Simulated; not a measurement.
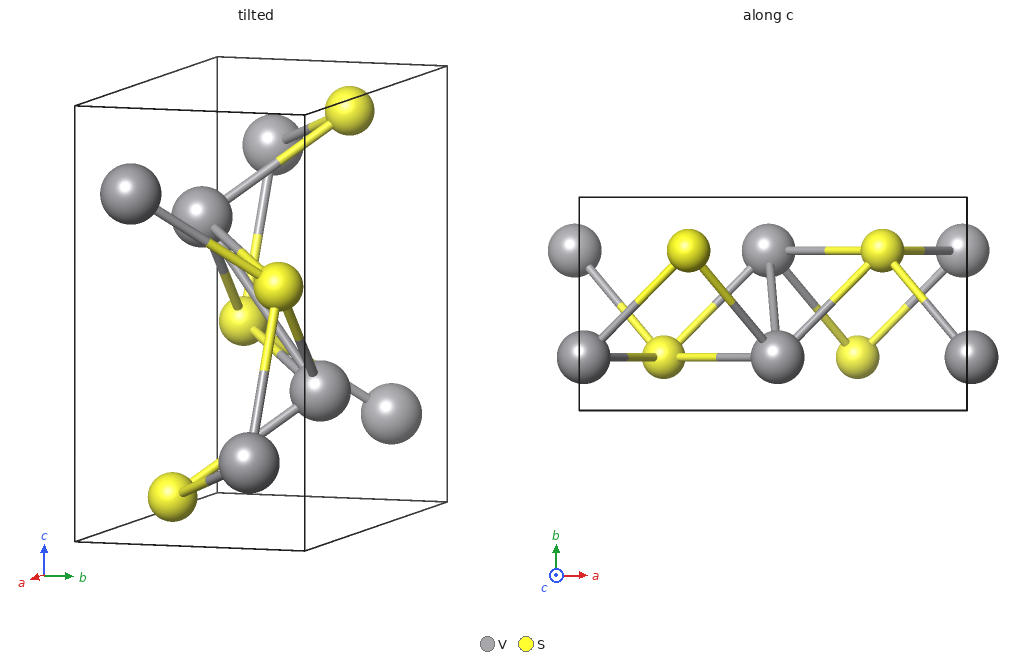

Crystal structure, ball-and-stick style, seen slightly off an axis and along the c axis. The outline marks the conventional unit cell. Cell: a = 5.84 Å, b = 3.21 Å, c = 5.80 Å, α = 90.00°, β = 90.00°, γ = 90.00°.

The structure was taken from a structure as deposited in the Crystallography Open Database. Earlier steps of the study, as a rule a relaxation of our own, may have changed the cell and positions, so they can lie some per cent off the listed ones. It went into a calculation with the program.

**State composition, symmetry and coordination.**

Formula: VS. Symmetry: Pnma (No. 62), primitive orthorhombic lattice. The cell has 8 atoms, namely 4 V, 4 S. The coordination, counted out to bonding distance, is V 8 and S 6. Some metal-metal contacts may not be counted.

Level of theory and settings: DFT PBE, scalar-relativistic, plane waves, PAW, an energy cutoff of 420 eV, k-mesh 8×12×8, Gaussian smearing of 0.1 eV, no spin polarisation.

**Classify it as metallic or gapped, with the value.**

No gap: in this calculation bands cross the Fermi level.

**What does a Bader analysis give?**

V +1.16 e; S -1.16 e.

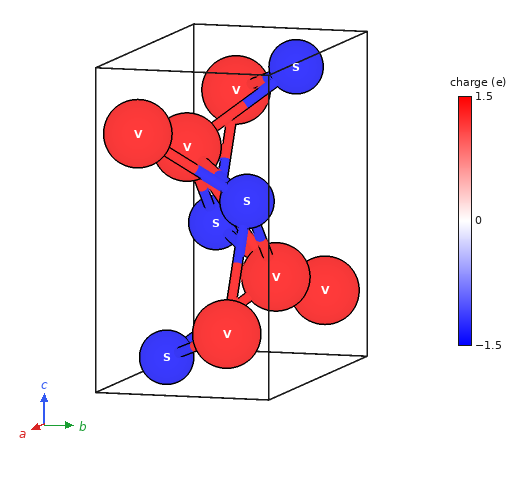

The atoms coloured by those charges. The run's cell of 8 atoms is drawn.

**Does the calculation find this structure at rest?**

Yes. All forces vanish to within 0.01 eV/Å. The pressure is 0.0 GPa, close to zero.

Timing: a run of the PBE single point behind this (8 atoms in its input) took 2.6 min of wall time on one thread of Intel Xeon 6975P-C (Granite Rapids), with a peak memory of 1.3 GiB. Command: `dft run input.yaml --threads 1 --pin off --max-ram 2560MiB --backend cpu --events-out ev --progress --plain --runs-dir out`. The host was shared, so the time is rough. The program was a development build.
